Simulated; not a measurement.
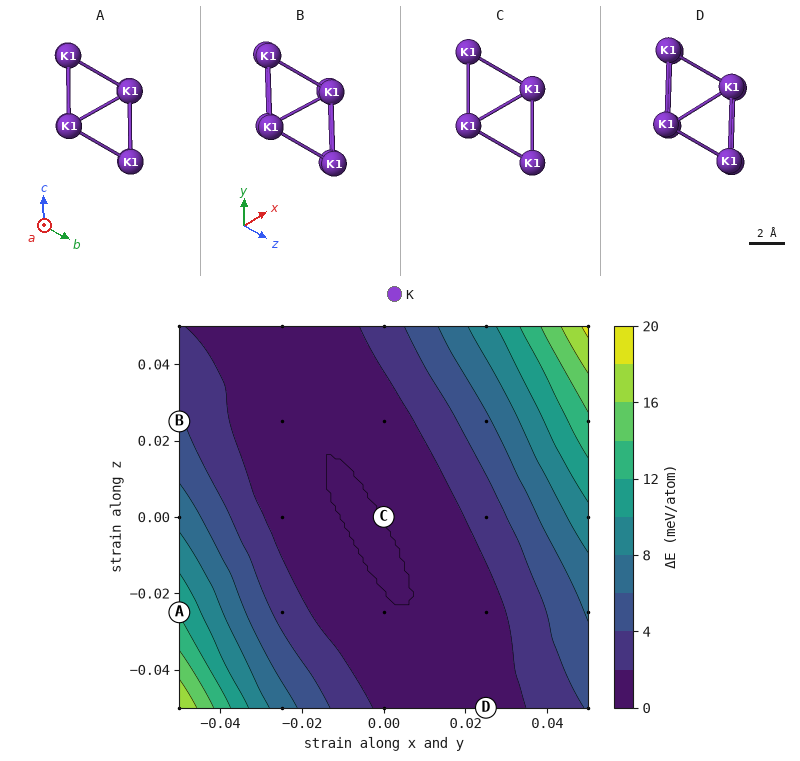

Crystalline K (Im-3m): the cell is strained equally along x and y and separately along z, with the atoms kept at their fractional coordinates. x, y and z are the Cartesian axes of the input. The map is interpolated between the computed points (dots). The lettered frames are marked on it. The picture is a ball-and-stick view of the cell of the calculation, seen along the a axis.

Level of theory: DFT PBEsol, scalar-relativistic, plane waves, PAW. Settings: plane-wave cutoff 420 eV; k-point mesh 14 × 14 × 14; occupations gaussian; smearing width 0.15 eV; no spin polarisation. Energies (free energies at the smearing named) are counted from the cell as listed in its source, which wasn't relaxed.

> Describe the energy landscape.

In pairs of (strain along x and y; strain along z): the lowest computed point lies at (0.000, 0.000) (0.0 meV/atom), the highest at (0.050, 0.050) (18.6 meV/atom). The valley is tilted: raising the in-plane strain is made harder by raising the strain along z. Over the ranges scanned the energy rises more along the first axis, the in-plane strain. The pressure runs from −0.4 GPa at (0.050, 0.050) to 0.7 GPa at (−0.050, −0.050). The frames lie at A (−0.050, −0.025): 11.9 meV/atom, B (−0.050, 0.025): 4.2 meV/atom, C (0.000, 0.000): 0.0 meV/atom, D (0.025, −0.050): 0.9 meV/atom.

Time and hardware: 25 of the runs behind this (PBEsol single point) took 3.8 to 13 s of wall time each (median 7.8 s), on one thread of Arm Neoverse V1. Launch command: `dft run input.yaml --threads 1 --pin off --max-ram 2560MiB --backend cpu --events-out ev --progress --plain --runs-dir out`. The hosts were shared, so the times are rough. The program was a development build.
